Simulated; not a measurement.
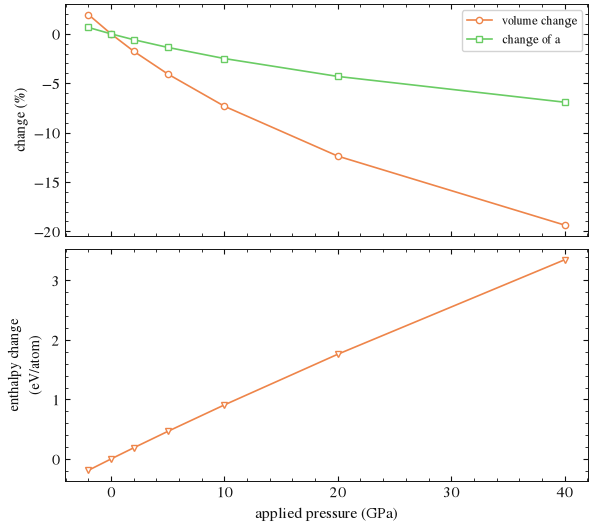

Volume change, change of a and enthalpy change against applied pressure for AgO, space group F-43m (No. 216).

The change of b equals the change of a; the change of c equals the change of a.

The volume change falls from 1.96 % at applied pressure −2 GPa to −19.36 % at 40 GPa. The change of a falls from 0.65 % at applied pressure −2 GPa to −6.92 % at 40 GPa. The enthalpy change rises from −0.19 eV/atom at applied pressure −2 GPa to 3.35 eV/atom at 40 GPa. The solid is metallic at every point.

How it was computed, with an electronic-structure code: volume, enthalpy and cell of a crystal along a series of hydrostatic pressures at zero temperature, keeping its symmetry; changes are against the given cell; the k mesh follows the cell and the gap; plane waves with PAW datasets, Γ-centred k mesh; energies extrapolated to zero smearing. Level: PBEsol, no spin polarisation.

```
                        setting     value
                    wave cutoff    420 eV
                    occupations  Gaussian
        k mesh at zero pressure  14×14×14
smearing width at zero pressure    0.1 eV
```

Cell as given: a = 3.500 Å, b = 3.500 Å, c = 3.500 Å, α = 60.00°, β = 60.00°, γ = 60.00°; 2 atoms.

Caveats: no spin polarisation, a magnetic state may lie lower; odd electron count without spin.

One of the inputs:
```
crystal:
  lattice:
    - [0.0, 2.4398098074, 2.4398098074]
    - [2.4398098074, 0.0, 2.4398098074]
    - [2.4398098074, 2.4398098074, 0.0]
  atoms:
    - { symbol: Ag, position: [0.0, 0.0, 0.0] }
    - { symbol: O, position: [0.75, 0.75, 0.75] }
basis:
  ecutwfc: 420
kpoints:
  mp_grid: { grid: [14, 14, 14] }
hamiltonian:
  xc: pbesol
scf:
  occupations: { method: gaussian, width: 0.1 }
output:
  forces: true
  stress: true
  eigenvalues: true
relax:
  adjacent_minimum: "off"
  f_tol: 0.008
  max_steps: 50
  cell: { stress_tol: 0.08, p_target: 5.0 }
```

Time and hardware: 7 timed runs behind this (inputs of 2 atoms) took 6.5 to 42 s of wall time each (median 24 s), on 1 to 2 threads of Arm Neoverse V2 (where recorded). Of these: PBEsol cell relaxation, 6.5 s on 2 threads. Some hosts were shared, so the times are rough. The program was a development build.
